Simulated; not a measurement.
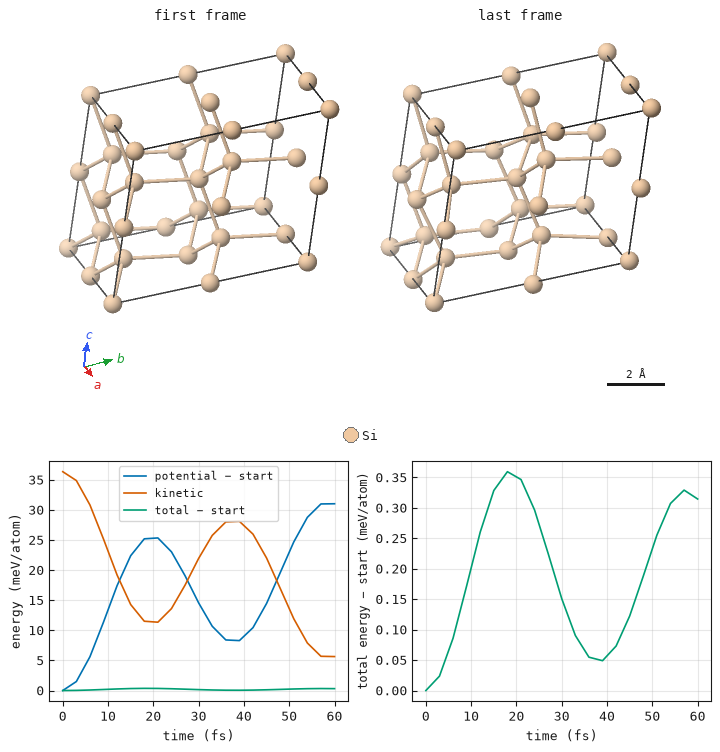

A Born-Oppenheimer molecular dynamics run of a 16-atom cell of Si (built on the database structure type), 60 fs long. Style: ball-and-stick. Shown: the reduced simulation cell, slightly off an axis. Bonds to atoms that aren't drawn are left out. Lengths and directions refer to the drawn axes.

Computed with an electronic-structure code, DFT, PBEsol, plane waves, PAW. Run with plane-wave cutoff 420 eV; k-point mesh 2 × 2 × 2; Fermi-Dirac smearing 0.026 eV; constant energy (NVE); velocities drawn for 300 K; time step 3 fs.

Input
```yaml
crystal:
  lattice:
    - [0.0, 5.4442394761, 5.4442394761]
    - [5.4442394761, 0.0, 5.4442394761]
    - [5.4442394761, 5.4442394761, 0.0]
  atoms:
    - { symbol: Si, position: [0.125, 0.125, 0.125] }
    - { symbol: Si, position: [0.0, 0.0, 0.0] }
    - { symbol: Si, position: [0.125, 0.125, 0.625] }
    - { symbol: Si, position: [0.0, 0.0, 0.5] }
    - { symbol: Si, position: [0.125, 0.625, 0.125] }
    - { symbol: Si, position: [0.0, 0.5, 0.0] }
    - { symbol: Si, position: [0.125, 0.625, 0.625] }
    - { symbol: Si, position: [0.0, 0.5, 0.5] }
    - { symbol: Si, position: [0.625, 0.125, 0.125] }
    - { symbol: Si, position: [0.5, 0.0, 0.0] }
    - { symbol: Si, position: [0.625, 0.125, 0.625] }
    - { symbol: Si, position: [0.5, 0.0, 0.5] }
    - { symbol: Si, position: [0.625, 0.625, 0.125] }
    - { symbol: Si, position: [0.5, 0.5, 0.0] }
    - { symbol: Si, position: [0.625, 0.625, 0.625] }
    - { symbol: Si, position: [0.5, 0.5, 0.5] }
kpoints:
  mp_grid: { grid: [2, 2, 2] }
hamiltonian:
  xc: pbesol
scf:
  occupations: { method: fermi_dirac, width: 0.026 }
md:
  ensemble: nve
  temperature: 300
  timestep: 3.0
  n_steps: 20
  initial_velocities: maxwell_boltzmann
  seed: 6212
```

Launched with:
```bash
dft run input.yaml --threads 4 --pin off --max-ram 5529MiB --backend cpu --events-out ev --progress --plain --runs-dir out
```

### Is this trajectory numerically sound?

The total energy stays between 0 and 0.36 meV per atom of its start. A straight-line fit has a slope that amounts to +0.11 meV per atom over 60 fs (0.5 % of the mean kinetic energy), and the ripple about it is 1.2 % of the kinetic energy's fluctuation. With a drift under 2 % and a ripple under 7 %, the integration is accurate. The mean temperature in the second half is 150 K (standard deviation 70 K). The first frame carries almost no forces, so kinetic energy first flows into potential energy: the temperature drops from 300 to 94 K within 21 fs, and without a thermostat its mean stays below the start. The potential energy still changes at the end, so equilibrium isn't shown. The potential energy in the second half lies on average 18.4 meV per atom above the first frame.

The run took 25 s on 4 threads of Arm Neoverse V1, with other jobs on the host, peak memory 0.83 GiB.
